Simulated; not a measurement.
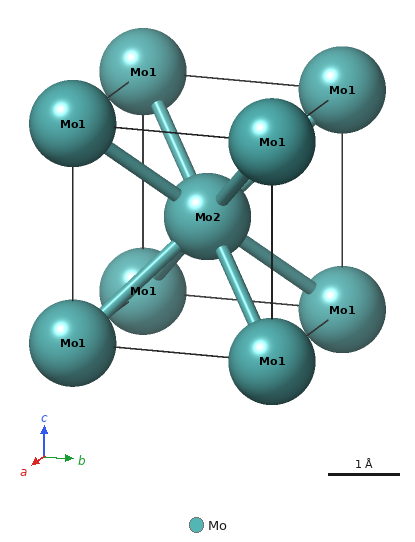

Figure 1. The input geometry of run A (ball-and-stick view of the cell of the calculation, seen slightly off an axis; atoms are numbered from 1 in the order of the input). Near neighbours in the crystal (not all of them lie inside the picture): Mo has 8 Mo at 2.67 Å.

# Mo: a changed input and its effect

System: Mo (I4/mmm, 2 atoms in the cell).
Method of run A: DFT, PBEsol, plane waves, PAW, Ueff = 1 eV on Mo d, no spin polarisation.

The structure derives from a Materials Project entry. Text and figures count atoms from 1; the logs count them from 0 in places.

Input file, run A:
```yaml
crystal:
  lattice:
    - [3.004166368, 0.0, 0.0]
    - [0.0, 3.004166368, 0.0]
    - [0.0, 0.0, 3.2339744539]
  atoms:
    - { symbol: Mo, position: [0.0, 0.0, 0.0] }
    - { symbol: Mo, position: [0.5, 0.5, 0.5] }
basis:
  ecutwfc: 420
kpoints:
  mp_grid: { grid: [16, 16, 16] }
hamiltonian:
  xc: pbesol
  hubbard: { sites: [{ species: Mo, l: d, u_eff: 1.0 }], double_counting: fll }
scf:
  occupations: { method: gaussian, width: 0.1 }
output:
  forces: true
  eigenvalues: true
  stress: true
```

Launched with:
```bash
dft run input.yaml --threads 1 --pin off --max-ram 2560MiB --backend cpu --events-out ev --progress --plain --runs-dir out
```

Hardware: 1 thread of Arm Neoverse V2, 128 GiB of memory available, shared host.

Output, shortened to warnings, some set-up lines, iterations and results (run A):
```
Basis set: ecut = 420 eV, 563 PW (Γ), exchange–correlation on 48×48×48 points (8 copies of the dense FFT grid, shifted against one another)
Symmetry: 32 space group operations
k-points: 405 of 4096
Initial density: superposition of atomic densities (chi_scale 0.1, normalization cell)
[...]
SCF iter   1: F=—  HF=-9793.537519 eV  |F-HF|=—  |Δ(HF+E_count)|=         —  Δρ=1.10e-1  dr2=3.34e0  ethr=3.10e-3  ⟨swp⟩=5.0  Hψ=30102  notcnv=0
SCF iter   2: F=—  HF=-9792.611781 eV  |F-HF|=—  |Δ(HF+E_count)|=   9.26e-1  Δρ=5.98e-2  dr2=9.11e-1  ethr=3.10e-3  ⟨swp⟩=2.5  Hψ=15916  notcnv=0  defer=20
SCF iter   3: F=—  HF=-9792.304304 eV  |F-HF|=—  |Δ(HF+E_count)|=   3.07e-1  Δρ=3.82e-3  dr2=1.46e-3  ethr=3.10e-3  ⟨swp⟩=3.0  Hψ=14408  notcnv=0  defer=20
SCF iter   4: F=—  HF=-9792.306142 eV  |F-HF|=—  |Δ(HF+E_count)|=   1.84e-3  Δρ=2.32e-4  dr2=5.30e-6  ethr=5.21e-6  ⟨swp⟩=2.7  Hψ=14342  notcnv=0  defer=20
SCF iter   5: F=—  HF=-9792.306148 eV  |F-HF|=—  |Δ(HF+E_count)|=   6.26e-6  Δρ=3.29e-5  dr2=1.76e-7  ethr=3.57e-10  ⟨swp⟩=7.0  Hψ=36151  notcnv=0
SCF iter   6: F=-9792.306148 eV  HF=-9792.306148 eV  |F-HF|=5.58e-9  |Δ(HF+E_count)|=   5.86e-8  Δρ=7.34e-6  dr2=8.63e-9  ethr=3.57e-10  ⟨swp⟩=4.0  Hψ=22807  notcnv=0
SCF 1 converged in 6 iterations: F = -9792.306148 eV  dr2 = 8.63e-9
SCF converged after 6 iterations
Free energy (F): -9792.306148 eV
Harris-Foulkes:  -9792.306148 eV  (|F-HF|=5.58e-9)
Internal energy: -9792.298753 eV  (E = F + TS)
E sigma→0 (E₀):  -9792.302451 eV
Entropy (-TS):   -0.007395 eV (-3.698 meV/atom)
Fermi energy:    22.695108 eV
--- Per-component energies (eV) ---
  E_band       = -66.053916
  E_kinetic    = 888.322289
  E_local      = -1471.989688  (includes V_loc(G=0)·N_el)
  E_nonlocal   = 290.080649
  E_hartree    = 489.546163
  E_xc         = -367.072796
  E_vxc        = -459.955479  (∫ρ·V_xc dr)
  E_hubbard    = 2.452112  (on-site DFT+U / exact-exchange correction)
  E_vhub       = -0.374576  (the Hubbard potential's part of the band-sum identity)
  E_paw        = -6288.293494  (= ΣΔE_a)
  E_vpaw       = -291.229156  (= ΣTr[D̂ρ^β])
  E_aug_tail   = 0.000086  (compensation charges beyond the density's cutoff)
  E_ewald      = -3335.762673
  E_core_change = 0.418599  (= ΣΔE_core)
  E_smearing   = -0.007395  (= −TS)
  E_closure    = -0.000000  (closes the sum)
  Σ components = -9792.306148   (vs F -9792.306148, Δ=0.00e0)
--- Forces (eV/Å), atoms counted from 1 ---
  atom   1  Mo     0.00000000     0.00000000     0.00000000
  atom   2  Mo     0.00000000     0.00000000    -0.00000000
  max |Σ_I F_I| component: 1.28e-30 eV/Å
--- Stress (GPa, compression-positive) ---
       24.067200       0.000000       0.000000
        0.000000      24.067200       0.000000
        0.000000       0.000000       0.256868
  P = ⅓ Tr σ = 16.1304 GPa (161.304 kbar)
Occupation matrices written to [file]
```

For run B the input was changed thus:
```diff
-    - [3.004166368, 0.0, 0.0]
-    - [0.0, 3.004166368, 0.0]
-    - [0.0, 0.0, 3.2339744539]
+    - [3.1293399667, 0.0, 0.0]
+    - [0.0, 3.1293399667, 0.0]
+    - [0.0, 0.0, 3.1293399667]
-  hubbard: { sites: [{ species: Mo, l: d, u_eff: 1.0 }], double_counting: fll }
```

What does this change do to the results?

The total energies belong to different models, so their difference says nothing on which is more stable or more accurate. The pressure goes from 16.13 to 0.06 GPa. The volume per atom goes from 14.59 to 15.32 Å³. The number of SCF iterations is the same. The irreducible k-points go from 405 to 165. The plane waves at Γ go from 563 to 619. On the same kind of shared host run B took about 0.23 times as long.

Output, shortened to warnings, some set-up lines, iterations and results (run B):
```
Basis set: ecut = 420 eV, 619 PW (Γ), exchange–correlation on 48×48×48 points (8 copies of the dense FFT grid, shifted against one another)
Symmetry: 96 space group operations
k-points: 165 of 4096
Initial density: superposition of atomic densities (neutral atoms: chi_scale 0, normalization atom), corrected by the library's trained network
[...]
SCF iter   1: F=—  HF=-9794.944497 eV  |F-HF|=—  |Δ(HF+E_count)|=         —  Δρ=5.98e-3  dr2=7.59e-3  ethr=1.77e-3  ⟨swp⟩=5.2  Hψ=13048  notcnv=0
SCF iter   2: F=—  HF=-9794.942521 eV  |F-HF|=—  |Δ(HF+E_count)|=   1.98e-3  Δρ=3.20e-3  dr2=2.02e-3  ethr=2.71e-5  ⟨swp⟩=1.8  Hψ=5316  notcnv=0
SCF iter   3: F=—  HF=-9794.941836 eV  |F-HF|=—  |Δ(HF+E_count)|=   6.85e-4  Δρ=2.87e-4  dr2=2.42e-5  ethr=7.20e-6  ⟨swp⟩=2.0  Hψ=3902  notcnv=0
SCF iter   4: F=—  HF=-9794.941830 eV  |F-HF|=—  |Δ(HF+E_count)|=   5.75e-6  Δρ=4.43e-5  dr2=1.85e-7  ethr=8.66e-8  ⟨swp⟩=2.4  Hψ=4905  notcnv=0
SCF iter   5: F=-9794.941831 eV  HF=-9794.941831 eV  |F-HF|=1.39e-8  |Δ(HF+E_count)|=   3.21e-7  Δρ=9.08e-6  dr2=1.97e-8  ethr=6.62e-10  ⟨swp⟩=2.8  Hψ=5087  notcnv=0
SCF iter   6: F=-9794.941831 eV  HF=-9794.941831 eV  |F-HF|=1.46e-11  |Δ(HF+E_count)|=   6.10e-9  Δρ=4.47e-7  dr2=2.29e-11  ethr=7.02e-11  ⟨swp⟩=2.1  Hψ=10101  notcnv=0
SCF 1 converged in 6 iterations: F = -9794.941831 eV  dr2 = 2.29e-11
SCF converged after 6 iterations
Free energy (F): -9794.941831 eV
Harris-Foulkes:  -9794.941831 eV  (|F-HF|=1.46e-11)
Internal energy: -9794.935801 eV  (E = F + TS)
E sigma→0 (E₀):  -9794.938816 eV
Entropy (-TS):   -0.006030 eV (-3.015 meV/atom)
Fermi energy:    21.478094 eV
--- Per-component energies (eV) ---
  E_band       = -99.338478
  E_kinetic    = 883.285023
  E_local      = -1541.295106  (includes V_loc(G=0)·N_el)
  E_nonlocal   = 289.125519
  E_hartree    = 508.855130
  E_xc         = -365.446526
  E_vxc        = -457.790340  (∫ρ·V_xc dr)
  E_paw        = -6287.678531  (= ΣΔE_a)
  E_vpaw       = -290.373729  (= ΣTr[D̂ρ^β])
  E_aug_tail   = 0.000082  (compensation charges beyond the density's cutoff)
  E_ewald      = -3282.199991
  E_core_change = 0.418599  (= ΣΔE_core)
  E_smearing   = -0.006030  (= −TS)
  E_closure    = -0.000000  (closes the sum)
  Σ components = -9794.941831   (vs F -9794.941831, Δ=0.00e0)
--- Forces (eV/Å), atoms counted from 1 ---
  atom   1  Mo     0.00000000     0.00000000     0.00000000
  atom   2  Mo     0.00000000    -0.00000000    -0.00000000
  max |Σ_I F_I| component: 2.14e-30 eV/Å
--- Stress (GPa, compression-positive) ---
        0.059608      -0.000000      -0.000000
        0.000000       0.059608       0.000000
        0.000000      -0.000000       0.059608
  P = ⅓ Tr σ = 0.0596 GPa (0.596 kbar)
```

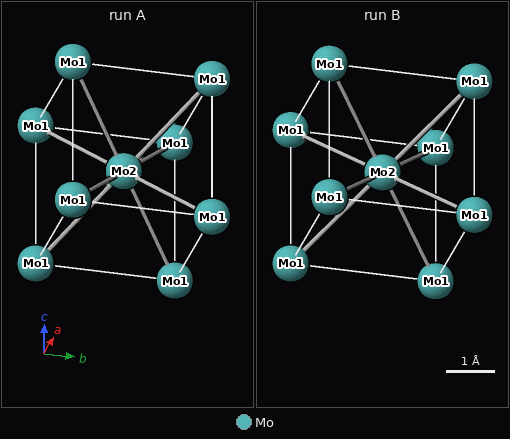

Figure 2. The two input geometries at one scale (ball-and-stick view of the cell of the calculation, seen at an oblique angle). The atoms keep their places relative to the cell (all moves are under 0.005 Å). The drawn cell changes as follows: a = b 3.004 → 3.129 Å (+4.2 %), c 3.234 → 3.129 Å (−3.2 %); the volume changes by +5.0 %. Among the contacts that change: Mo1–Mo2 2.670 → 2.710 Å.

The two runs side by side:

| quantity | run A | run B |
| --- | --- | --- |
| outcome | converged | converged |
| free energy per atom (eV) | −4896.1531 | −4897.4709 |
| energy per atom, smearing taken to zero (eV) | −4896.1512 | −4897.4694 |
| gap on the mesh (eV) | 0.00 | 0.00 |
| pressure (GPa) | 16.13 | 0.06 |
| volume per atom (Å³) | 14.59 | 15.32 |
| largest force (eV/Å) | 0.000 | 0.000 |
| SCF iterations | 6 | 6 |
| irreducible k-points | 405 | 165 |
| plane waves at Γ | 563 | 619 |
| wall time (shared host) | 18 s | 4.2 s |
